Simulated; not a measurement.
# Run report: Ge, single-point calculation (part 2 of 2)

Continued. System: Ge (slab, 16 atoms in the cell). Method: DFT PBE+D3(BJ), scalar-relativistic, plane waves, PAW, no spin polarisation; cutoff 420 eV, 3×3×1 k-mesh, Gaussian smearing of 0.1 eV. The structure derives from an entry of the Crystallography Open Database. It belongs to a series of runs on one base structure; here: the slab at its places in the relaxed adsorbed structure.

Geometry of the input (Å; fractional positions):
```
8.0601  0.0000  0.0000
-4.0301  6.9803  0.0000
0.0000  0.0000  24.1909
Ge 0.6667  0.3333  0.3307
Ge 0.6667  0.8333  0.3307
Ge 0.1667  0.3333  0.3307
Ge 0.1667  0.8333  0.3307
Ge 0.5000  0.5000  0.3647
Ge 0.5000  0.0000  0.3647
Ge 0.0000  0.5000  0.3647
Ge 0.0000  0.0000  0.3647
Ge -0.1548  0.4020  0.4593
Ge -0.1550  -0.0569  0.4592
Ge 0.3200  0.4102  0.4595
Ge 0.3025  -0.0986  0.4537
Ge 0.6785  0.5893  0.4741
Ge 0.6392  0.0696  0.4953
Ge 0.1730  0.5874  0.5023
Ge 0.1729  0.0859  0.5022
```

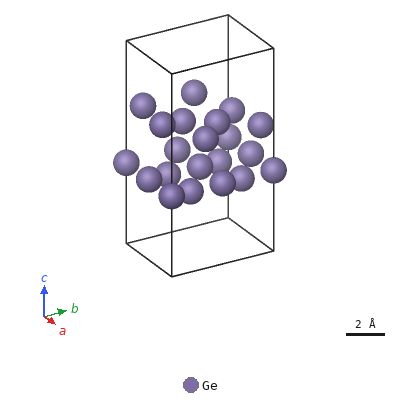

The structure as given in the input (spheres-only view of the cell of the calculation, with the vacuum cut short, seen slightly off an axis). An atom can appear more than once, as a periodic image.

### The program's output, continued
```
--- Forces (eV/Å), atoms counted from 1 ---
  atom   1  Ge    -0.09643538    -0.03287574     0.00213033
  atom   2  Ge    -0.07677821    -0.06646745     0.00075685
  atom   3  Ge    -0.15839241    -0.09047130    -0.22723142
  atom   4  Ge    -0.17881168    -0.10368172    -0.07584248
  atom   5  Ge     0.08112741     0.04751282     0.05955461
  atom   6  Ge     0.29887065     0.17270510     0.25661196
  atom   7  Ge     0.29420109     0.02103415     0.13825952
  atom   8  Ge     0.16844547     0.24630187     0.13312012
  atom   9  Ge    -0.23678908     0.08599239     0.15203016
  atom  10  Ge    -0.04315615    -0.24892403     0.16113886
  atom  11  Ge     0.10351463     0.05498227     0.07857980
  atom  12  Ge     0.03496006     0.02325764     0.03058383
  atom  13  Ge    -0.11075456    -0.06184192    -0.03308941
  atom  14  Ge     0.05329827     0.03030729    -0.18346392
  atom  15  Ge    -0.06740374    -0.03576374    -0.24624248
  atom  16  Ge    -0.06589051    -0.04206451    -0.24689331
  max |Σ_I F_I| component: 5.85e-6 eV/Å
--- Band table (eV; the first three rows and the last of 5) ---
  k-point 0: bands = ["-25.6882", "-25.6868", "-25.6743", "-25.6730", "-25.6705", "-25.6533", "-25.6513", "-25.6511", "-25.6306", "-25.6243", "-25.6144", "-25.6114", "-25.6058", "-25.5989", "-25.5862", "-25.5849", "-25.5827", "-25.5767", "-25.5735", "-25.5703", "-25.5641", "-25.5551", "-25.5536", "-25.5396", "-25.5297", "-25.5279", "-25.5213", "-25.5195", "-25.5159", "-25.5043", "-25.5033", "-25.4920", "-25.4872", "-25.4830", "-25.4825", "-25.4766", "-25.4759", "-25.4685", "-25.4618", "-25.4617", "-25.4533", "-25.4532", "-25.4410", "-25.4386", "-25.4358", "-25.4352", "-25.4318", "-25.4212", "-25.4192", "-25.4061", "-25.3979", "-25.3871", "-25.3835", "-25.3781", "-25.3771", "-25.3674", "-25.3637", "-25.3454", "-25.3302", "-25.3201", "-25.3185", "-25.3031", "-25.2972", "-25.2963", "-25.2910", "-25.2877", "-25.2836", "-25.2832", "-25.2823", "-25.2739", "-25.2735", "-25.2674", "-25.2552", "-25.2538", "-25.2378", "-25.2365", "-25.2264", "-25.2225", "-25.2207", "-25.2097", "-13.0636", "-11.6538", "-11.2457", "-11.1349", "-10.5538", "-10.4244", "-9.7622", "-9.6881", "-9.1214", "-8.6436", "-8.4808", "-8.2527", "-8.2022", "-7.6704", "-6.5139", "-4.1850", "-3.9728", "-3.8640", "-3.4570", "-3.2479", "-3.1510", "-3.1065", "-2.9149", "-2.7240", "-2.5734", "-2.4324", "-2.3217", "-2.0326", "-1.8162", "-1.4946", "-1.4903", "-1.2909", "-0.9154", "-0.5763", "-0.2516", "-0.2041", "-0.1737", "0.1595", "0.2152", "0.3597", "0.5892", "0.7239", "0.8916", "1.0409", "1.4726", "1.5749", "2.0329", "2.3807", "2.6500", "2.8792", "3.1156", "3.3167", "3.4410", "3.8486", "3.9133"]
  k-point 1: bands = ["-25.6912", "-25.6897", "-25.6784", "-25.6746", "-25.6712", "-25.6566", "-25.6514", "-25.6455", "-25.6318", "-25.6253", "-25.6183", "-25.6088", "-25.6046", "-25.5973", "-25.5907", "-25.5870", "-25.5816", "-25.5769", "-25.5703", "-25.5650", "-25.5623", "-25.5538", "-25.5422", "-25.5361", "-25.5289", "-25.5270", "-25.5212", "-25.5191", "-25.5094", "-25.5065", "-25.5014", "-25.4921", "-25.4897", "-25.4845", "-25.4818", "-25.4796", "-25.4736", "-25.4698", "-25.4633", "-25.4574", "-25.4538", "-25.4460", "-25.4421", "-25.4389", "-25.4367", "-25.4344", "-25.4291", "-25.4249", "-25.4189", "-25.4108", "-25.4028", "-25.3883", "-25.3818", "-25.3804", "-25.3725", "-25.3658", "-25.3622", "-25.3568", "-25.3291", "-25.3217", "-25.3161", "-25.3094", "-25.3046", "-25.2964", "-25.2946", "-25.2893", "-25.2879", "-25.2824", "-25.2817", "-25.2779", "-25.2720", "-25.2676", "-25.2613", "-25.2490", "-25.2389", "-25.2330", "-25.2268", "-25.2179", "-25.2113", "-25.2061", "-12.7701", "-11.9481", "-11.3558", "-11.2127", "-10.9902", "-10.4943", "-9.9523", "-9.7596", "-9.0204", "-8.7310", "-7.6767", "-7.6548", "-7.4002", "-6.8067", "-6.5053", "-4.9006", "-4.5587", "-4.3717", "-4.2503", "-3.9494", "-3.7806", "-3.4545", "-3.3120", "-3.0756", "-2.8965", "-2.6128", "-2.2142", "-2.1548", "-2.0452", "-1.9689", "-1.7934", "-1.4498", "-0.8764", "-0.6117", "0.0591", "0.3671", "0.6205", "0.8578", "0.9339", "1.0198", "1.2778", "1.6878", "1.7969", "1.8697", "2.0285", "2.2531", "2.7556", "2.9401", "3.1796", "3.2985", "3.3459", "3.4464", "3.4651", "3.6420", "3.8284"]
  k-point 2: bands = ["-25.6907", "-25.6901", "-25.6762", "-25.6740", "-25.6722", "-25.6548", "-25.6526", "-25.6518", "-25.6321", "-25.6258", "-25.6165", "-25.6164", "-25.6086", "-25.5912", "-25.5878", "-25.5835", "-25.5761", "-25.5743", "-25.5714", "-25.5658", "-25.5611", "-25.5493", "-25.5488", "-25.5323", "-25.5316", "-25.5285", "-25.5177", "-25.5167", "-25.5132", "-25.5050", "-25.5044", "-25.4953", "-25.4903", "-25.4894", "-25.4796", "-25.4746", "-25.4699", "-25.4674", "-25.4648", "-25.4556", "-25.4489", "-25.4456", "-25.4425", "-25.4424", "-25.4392", "-25.4334", "-25.4283", "-25.4226", "-25.4199", "-25.4114", "-25.4091", "-25.4042", "-25.3886", "-25.3759", "-25.3715", "-25.3706", "-25.3647", "-25.3480", "-25.3266", "-25.3202", "-25.3200", "-25.3126", "-25.2968", "-25.2967", "-25.2928", "-25.2878", "-25.2850", "-25.2805", "-25.2804", "-25.2767", "-25.2734", "-25.2703", "-25.2536", "-25.2472", "-25.2361", "-25.2345", "-25.2228", "-25.2209", "-25.2181", "-25.2110", "-12.7543", "-11.8490", "-11.3681", "-11.3006", "-11.2072", "-10.5558", "-9.7925", "-9.7070", "-8.3977", "-8.2987", "-8.1179", "-7.9932", "-7.9892", "-6.7123", "-6.2998", "-4.8180", "-4.6867", "-4.4150", "-4.2506", "-3.7445", "-3.6978", "-3.6381", "-3.4861", "-3.3745", "-3.1364", "-2.3180", "-2.0907", "-2.0617", "-1.7264", "-1.6258", "-1.4748", "-1.4121", "-0.9972", "-0.2917", "0.0059", "0.1786", "0.3120", "0.5633", "0.7414", "0.7673", "1.2289", "1.2678", "1.8525", "2.1176", "2.3405", "2.6110", "2.6625", "2.8393", "2.9289", "3.1921", "3.2448", "3.3059", "3.4263", "3.6885", "3.8743"]
  k-point 4: bands = ["-25.6912", "-25.6897", "-25.6784", "-25.6746", "-25.6711", "-25.6566", "-25.6514", "-25.6455", "-25.6318", "-25.6253", "-25.6183", "-25.6088", "-25.6044", "-25.5974", "-25.5907", "-25.5869", "-25.5817", "-25.5770", "-25.5704", "-25.5650", "-25.5622", "-25.5538", "-25.5421", "-25.5361", "-25.5289", "-25.5270", "-25.5211", "-25.5191", "-25.5095", "-25.5066", "-25.5014", "-25.4921", "-25.4897", "-25.4845", "-25.4818", "-25.4796", "-25.4736", "-25.4698", "-25.4633", "-25.4574", "-25.4538", "-25.4460", "-25.4421", "-25.4389", "-25.4367", "-25.4345", "-25.4291", "-25.4248", "-25.4189", "-25.4108", "-25.4028", "-25.3883", "-25.3818", "-25.3805", "-25.3726", "-25.3658", "-25.3622", "-25.3569", "-25.3291", "-25.3217", "-25.3160", "-25.3093", "-25.3046", "-25.2963", "-25.2947", "-25.2892", "-25.2879", "-25.2825", "-25.2817", "-25.2779", "-25.2720", "-25.2675", "-25.2614", "-25.2491", "-25.2388", "-25.2330", "-25.2268", "-25.2179", "-25.2113", "-25.2061", "-12.7701", "-11.9480", "-11.3559", "-11.2126", "-10.9905", "-10.4941", "-9.9524", "-9.7597", "-9.0202", "-8.7310", "-7.6767", "-7.6543", "-7.3998", "-6.8075", "-6.5050", "-4.9014", "-4.5591", "-4.3720", "-4.2506", "-3.9485", "-3.7814", "-3.4547", "-3.3116", "-3.0735", "-2.8965", "-2.6127", "-2.2146", "-2.1549", "-2.0450", "-1.9696", "-1.7940", "-1.4493", "-0.8774", "-0.6106", "0.0584", "0.3683", "0.6212", "0.8584", "0.9332", "1.0212", "1.2777", "1.6870", "1.7964", "1.8676", "2.0294", "2.2533", "2.7559", "2.9399", "3.1784", "3.2992", "3.3461", "3.4462", "3.4650", "3.6424", "3.8287"]
```

### Results in brief

```csv
quantity,value
outcome,converged
electrons treated,224
free energy,−68717.2309 eV
"vacuum level above the Fermi level, top face",4.55 eV
"vacuum level above the Fermi level, bottom face",4.50 eV
Fermi energy,−1.128 eV
gap on the k-point mesh,0.27 eV
vacuum level above the Fermi level (upper face),4.55 eV
largest force (length of the vector),0.430 eV/Å
hardware,"4 threads of Intel Xeon (Granite Rapids), 32 GiB of memory available, shared host"
wall time,13 s (CPU time 49 s)
peak memory,3.3 GiB
```
